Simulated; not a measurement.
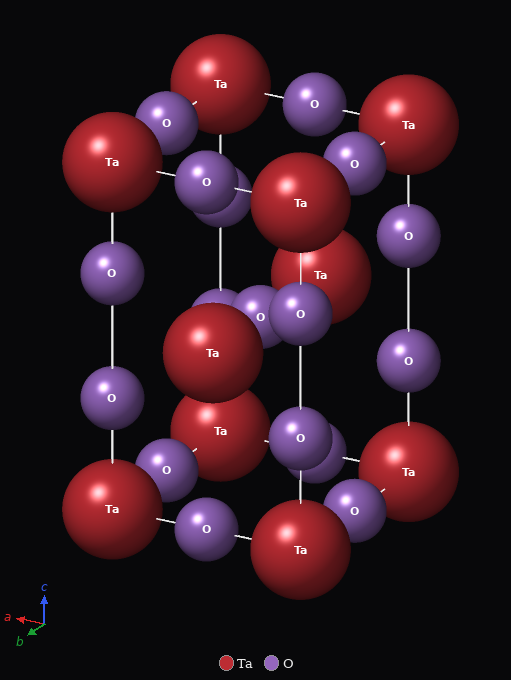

The figure gives a spheres-only picture of the atoms, viewed from a general direction. The parallelepiped is the conventional unit cell.

Ta₂O₅, space group Pm (No. 6), a = 3.67 Å, b = 3.86 Å, c = 6.46 Å, α = 90.00°, β = 90.00°, γ = 90.00°.

Computational set-up: unnamed code, DFT r2SCAN, scalar-relativistic, plane waves, PAW, a basis cut at 500 eV, an 8×8×4 sampling of the Brillouin zone, Gaussian smearing of 0.05 eV, no spin polarisation.

### What is the electronic character?

A semiconductor at this level, with a gap of 0.89 eV on the k-mesh (the true edges may lie between mesh points, so the gap can be somewhat smaller).

### What is the computed pressure?

The computed pressure is 0.5 GPa (compressed: it would expand). The stress isn't hydrostatic: its largest component is 2.6 GPa in size.

The model was built from a structure listed in the Materials Project. The cell was then strained or its atoms displaced on purpose. It was run through an electronic-structure code as a DFT input.

At this level of theory the run's own cell isn't at rest (forces up to 1.7 eV/Å), so its distances can differ from those at equilibrium, the more so the softer the solid.

Cost: the r2SCAN single point behind this (7 atoms in its input) needed 29 s (wall time) on 2 threads of Intel Xeon Platinum 8488C (Sapphire Rapids), with a peak memory of 0.7 GiB. The command was `dft run input.yaml --threads 2 --pin off --max-ram 5120MiB --backend cpu --events-out ev --progress --plain --runs-dir out`. The host was shared, and the program was a development build.
